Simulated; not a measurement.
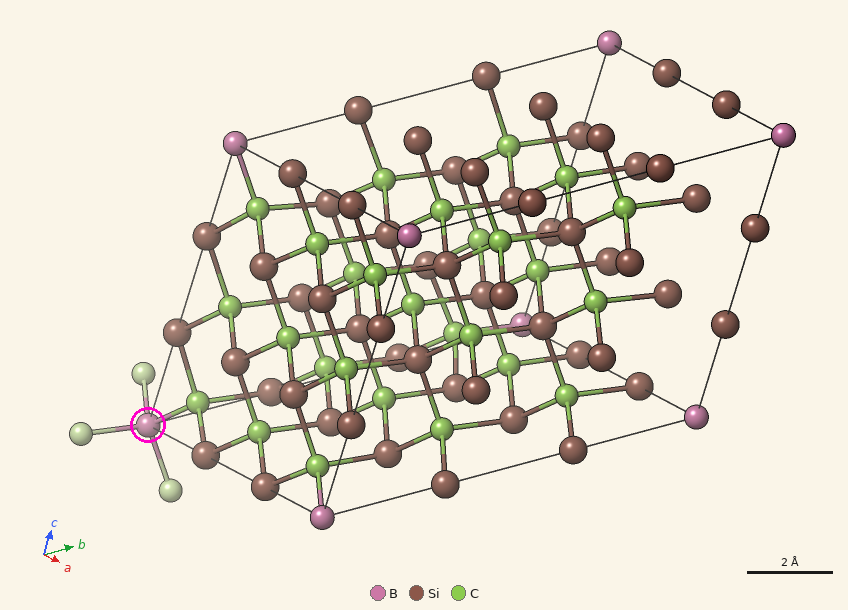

This ball-and-stick model is shown slightly off an axis. Thin lines show the simulation cell, with boundary atoms drawn in all their periodic places. The neighbours of the ringed atom that lie outside the box are added in fainter colours.

Cell parameters: a = 9.24 Å, b = 9.24 Å, c = 9.24 Å, α = 60.00°, β = 60.00°, γ = 60.00°.

Contacts drawn as bonds: B–C up to 1.86 Å, C–Si up to 2.17 Å (cut-off distances).

The composition is Si$_{26}$BC$_{27}$.

**State the lattice type.**

Face-centred cubic.

**Look at the ringed atom: what is it and what does it bond to?**

It is the only boron atom in the cell, bonded to four C in a tetrahedral arrangement at about 1.8 Å.

**What lies around Si?**

Four C in a tetrahedral arrangement at about 1.9 Å.

**Does the bonding give isolated units, chains, sheets or a framework?**

The bonds build a three-dimensional framework.

The structure was taken from a structure as deposited in the Crystallography Open Database, repeated into a supercell with a point defect put in. The atoms were relaxed in a fixed cell with the program, DFT, PBE, plane-wave PAW, scalar-relativistic, frozen cores.

Cost: the run behind this (54 atoms in its input) took 16 s of wall time on 4 threads of AMD EPYC 9R45 (Zen 5), with a peak memory of 2.2 GiB. Command: `dft run input.yaml --threads 4 --pin off --max-ram 8192MiB --backend cpu --events-out ev --progress --plain --runs-dir out`. The host was shared with other jobs. The program was a development build.
